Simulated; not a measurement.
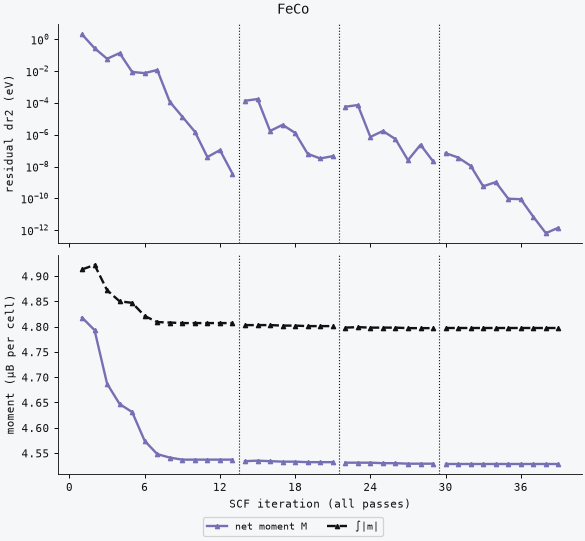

The plot shows the SCF iterations of a calculation: density residual dr2, magnetic moments. Each stretch between dotted lines is the SCF of one geometry step of a relaxation. dr2 is the charge part; the magnetisation has a residual of its own. Pass 4 re-solves the same geometry on a plane-wave basis chosen afresh for the new cell.

FeCo (2 atoms in the cell), run with an electronic-structure code.

```
crystal:
  lattice:
    - [2.8492892801, 0.0, 0.0]
    - [0.0, 2.8492892801, 0.0]
    - [0.0, 0.0, 2.8492892801]
  atoms:
    - { symbol: Fe, position: [0.0, 0.0, 0.0], spin: 3.15 }
    - { symbol: Co, position: [0.5, 0.5, 0.5], spin: 2.04 }
basis:
  ecutwfc: 420
kpoints:
  mp_grid: { grid: [20, 20, 20] }
hamiltonian:
  xc: pbe
scf:
  occupations: { method: gaussian, width: 0.1 }
  eigensolver: { kind: davidson }
output:
  forces: true
  eigenvalues: true
  stress: true
magnetization:
  spin_polarized: true
relax:
  adjacent_minimum: "off"
  f_tol: 0.01
  max_steps: 80
  cell: { stress_tol: 0.05 }
```

Run as:
```bash
dft run input.yaml --threads 1 --pin off --max-ram 2560MiB --backend cpu --events-out ev --progress --plain --runs-dir out
```

### Did the calculation converge?

Converged, in 39 iterations in all. There are 4 passes, of 13, 8, 8 and 10 iterations. In pass 1, the residual falls unevenly and jumps up by a factor of two or more twice on the way down. The first pass is the longest because it starts from scratch; later ones start from the previous geometry's density. The relaxation met its thresholds.

### What happens to the magnetisation?

The net moment goes from 4.8 to 4.5 μB per cell. ∫|m| ends at 4.8 μB.

The run behind this (2 atoms in its input) took 69 s of wall time on one thread of Intel Xeon 6975P-C (Granite Rapids), with a peak memory of 0.54 GiB. The host was shared with other jobs. The program was a development build.
